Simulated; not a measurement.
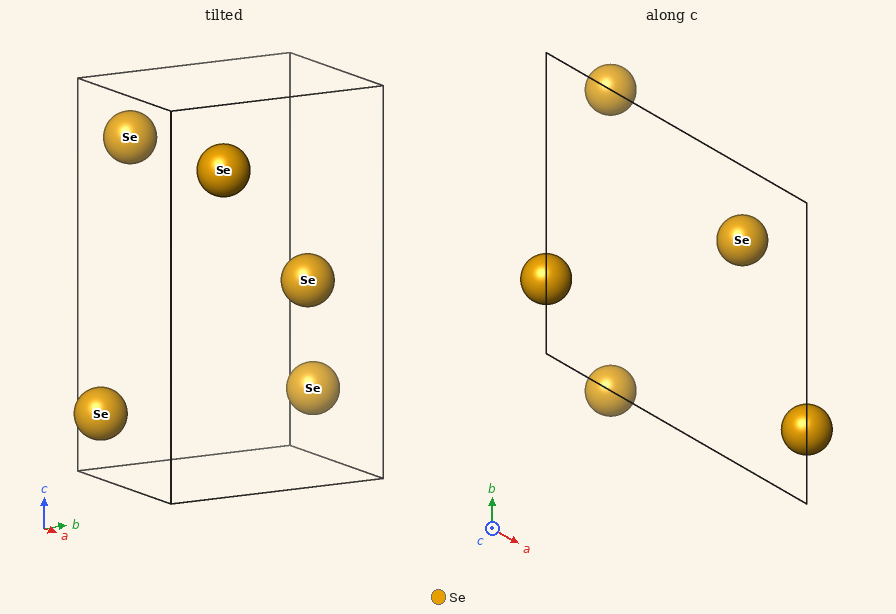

Ball-and-stick drawing of the structure, looking slightly off an axis and along the c axis. Atoms at the boundary of the conventional unit cell (the box) are drawn once for each face, edge or corner they touch.

Se, space group P3_221 (No. 154), a = 4.066 Å, b = 4.066 Å, c = 5.128 Å, α = 90.00°, β = 90.00°, γ = 120.00°. Starting structure: a structure as deposited in the Crystallography Open Database. Earlier steps of the study may have refined or changed the cell and positions. A calculation with the program used it as input.

This one geometry was computed with an electronic-structure code (DFT, plane waves, PAW) at four levels of theory: LDA, PBE+D3(BJ) with spin-orbit coupling, PBE+D3(BJ) and r2SCAN.

**Which level gives the highest pressure at this volume, and what does that say about its equilibrium volume?**

Highest: r2SCAN (1.2 GPa), which points to the largest equilibrium volume. Lowest, with the smallest volume: LDA (-2.1 GPa). Levels within 0.5 GPa of each other can't be told apart.

**How does the band gap change with the level of theory?**

PBE+D3(BJ) with spin-orbit coupling: a gap of 0.38 eV, indirect; LDA: a gap of 0.38 eV, indirect; PBE+D3(BJ): a gap of 0.47 eV, indirect; r2SCAN: a gap of 0.69 eV, indirect.

**Collect the results in a table.**

| level | cutoff (eV) | k-mesh of the run's cell | gap (eV) | pressure (GPa) |
| --- | --- | --- | --- | --- |
| LDA | 420 | 12×12×8 | 0.38 | -2.1 |
| PBE+D3(BJ) with spin-orbit coupling | 420 | 12×12×8 | 0.38 | 0.1 |
| PBE+D3(BJ) | 420 | 12×12×8 | 0.47 | 0.0 |
| r2SCAN | 500 | 12×12×8 | 0.69 | 1.2 |

Gaps are taken on the k-mesh or band path of each run.

Wall times with 3 atoms in the input: PBE+D3(BJ) single point, 2 min; LDA single point, 2.1 min; PBE+D3(BJ) single point with spin-orbit coupling, 3.1 min; r2SCAN single point, 3.1 min. They ran on one thread (processor not recorded). Launch command: `dft run input.yaml --threads 1 --pin off --max-ram 2560MiB --backend cpu --events-out ev --progress --plain --runs-dir out`. This isn't a like-for-like benchmark. The program was a development build.
